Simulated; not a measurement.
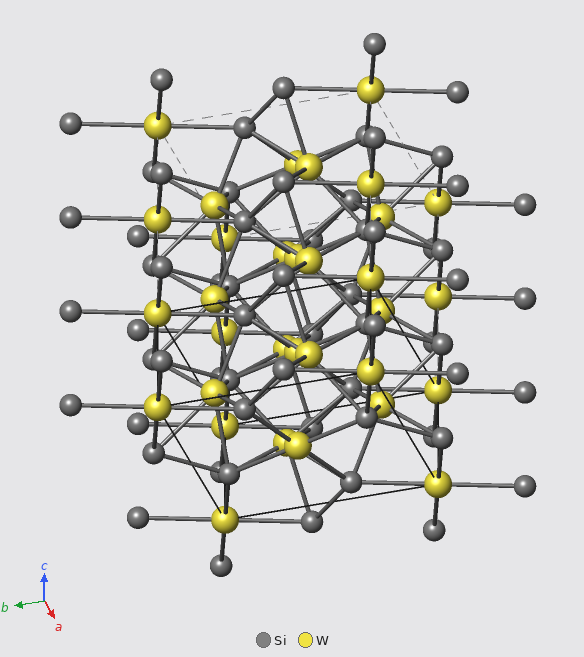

We look at a ball-and-stick model of the crystal from a general direction. The solid frame is a single simulation cell within a 1×1×3 block. Some neighbours outside the box are added.

The input file of the run:
```yaml
crystal:
  lattice:
    - [6.6963346397, 0.0, 0.0]
    - [0.0, 6.6963346397, 0.0]
    - [0.0, 0.0, 3.3123213826]
  atoms:
    - { symbol: Si, position: [0.1342329886, 0.6342329886, 0.0] }
    - { symbol: Si, position: [0.8657670114, 0.3657670114, 0.0] }
    - { symbol: Si, position: [0.6342329886, 0.8657670114, 0.0] }
    - { symbol: Si, position: [0.3657670114, 0.1342329886, 0.0] }
    - { symbol: W, position: [0.5, 0.5, 0.0] }
    - { symbol: W, position: [0.0, 0.0, 0.0] }
    - { symbol: W, position: [0.6595119696, 0.1595119696, 0.5] }
    - { symbol: W, position: [0.3404880304, 0.8404880304, 0.5] }
    - { symbol: W, position: [0.1595119696, 0.3404880304, 0.5] }
    - { symbol: W, position: [0.8404880304, 0.6595119696, 0.5] }
basis:
  ecutwfc: 420
kpoints:
  mp_grid: { grid: [6, 6, 12] }
hamiltonian:
  xc: pbe
scf:
  occupations: { method: gaussian, width: 0.15 }
output:
  forces: true
  stress: true
  eigenvalues: true
```
Run as:
```sh
dft run input.yaml --threads 2 --pin off --max-ram 5120MiB --backend cpu --events-out ev --progress --plain --runs-dir out
```

Theory: DFT PBE, scalar-relativistic, plane waves, PAW. Numerical settings: a kinetic-energy cutoff of 420 eV, Brillouin-zone sampling on a 6×6×12 mesh, Gaussian smearing of 0.15 eV, no spin polarisation.

How large a gap does the method give, if there is one?

No gap: in this calculation bands cross the Fermi level.

State the hydrostatic pressure.

The computed pressure is -4.9 GPa (stretched: it would shrink). The stress isn't hydrostatic: its largest component is 5.4 GPa in size.

It goes back to a structure listed in the Materials Project. The cell was then strained or its atoms displaced on purpose. A calculation with the program used it as input.

At this level of theory the run's own cell isn't at rest (stretched, at -5 GPa), so its distances can differ from those at equilibrium, the more so the softer the solid.

Timing: the PBE single point behind this (10 atoms in its input) took 37 s (wall time) on 2 threads of Intel Xeon at 2.5 GHz (Skylake/Cascade Lake), with a peak memory of 0.74 GiB. The host was shared with other jobs. The program was a development build.
